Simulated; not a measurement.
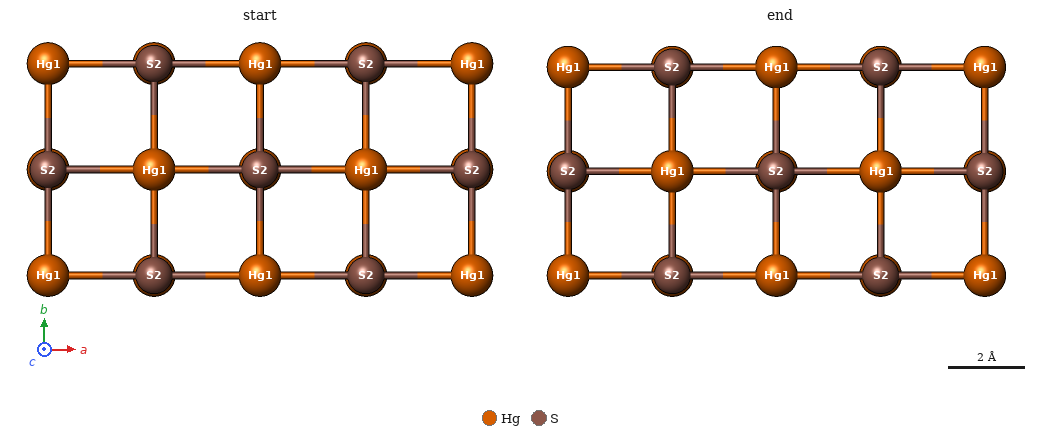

The structure of a crystal of HgS (set up in Fm-3m) before (left) and after (right) a relaxation, at one scale.

Style: ball-and-stick. Shown: the conventional cell (4 times the calculation's cell), repeated 2 × 1 × 1 with one cell outlined, along the c axis. Lengths and directions refer to the drawn axes.

The run lets cell and atoms move.

These are results of Kohn-Sham DFT of a periodic cell, PBE with D3(BJ), built-in PAW, not measurements.

The input:
```yaml
crystal:
  lattice:
    - [0.0, 2.790765, 2.790765]
    - [2.790765, 0.0, 2.790765]
    - [2.790765, 2.790765, 0.0]
  atoms:
    - { symbol: Hg, position: [0.0, 0.0, 0.0] }
    - { symbol: S, position: [0.5, 0.5, 0.5] }
hamiltonian:
  xc: pbe
  pseudopotentials: { kind: paw }
  dispersion: d3bj
kpoints:
  mp_grid: { grid: [8, 8, 8] }
scf:
  occupations: { method: fermi_dirac, width: 0.05 }
output:
  forces: true
  stress: true
  write_density: true
  write_potential: true
  elf: true
  volumetric_format: npy
relax:
  f_tol: 0.01
  max_steps: 40
  cell: { stress_tol: 0.05 }
```

Command:
```bash
dft run input.yaml --threads 2 --pin off --max-ram 5632MiB --backend cpu --events-out ev --progress --plain --runs-dir out
```

**What changed between the two?**

No atom moves by more than 0.005 Å relative to the cell. The volume changes by −5.0 %, with a = b = c 5.582 → 5.487 Å (−1.7 %). Near-neighbour distances that change, for instance: Hg1–S2 2.791 → 2.744 Å. The space group stays Fm-3m (No. 225). Over 3 accepted moves (4 points after the start) the energy falls by 12.3 meV per atom. All forces vanish by symmetry, so only the cell relaxes. Pressure: −3.44 GPa at the start and −0.01 GPa at the end. At 1 point the geometry stayed and the basis and grid were re-selected for the new cell (energy shift of 0.3 meV per atom at most each time).

Run time: the PBE+D3(BJ) cell relaxation behind this (2 atoms in its input) took 2.8 s (wall time) on 2 threads of Arm Neoverse V2, with a peak memory of 0.31 GiB. The host was shared with other jobs. The program was a development build.
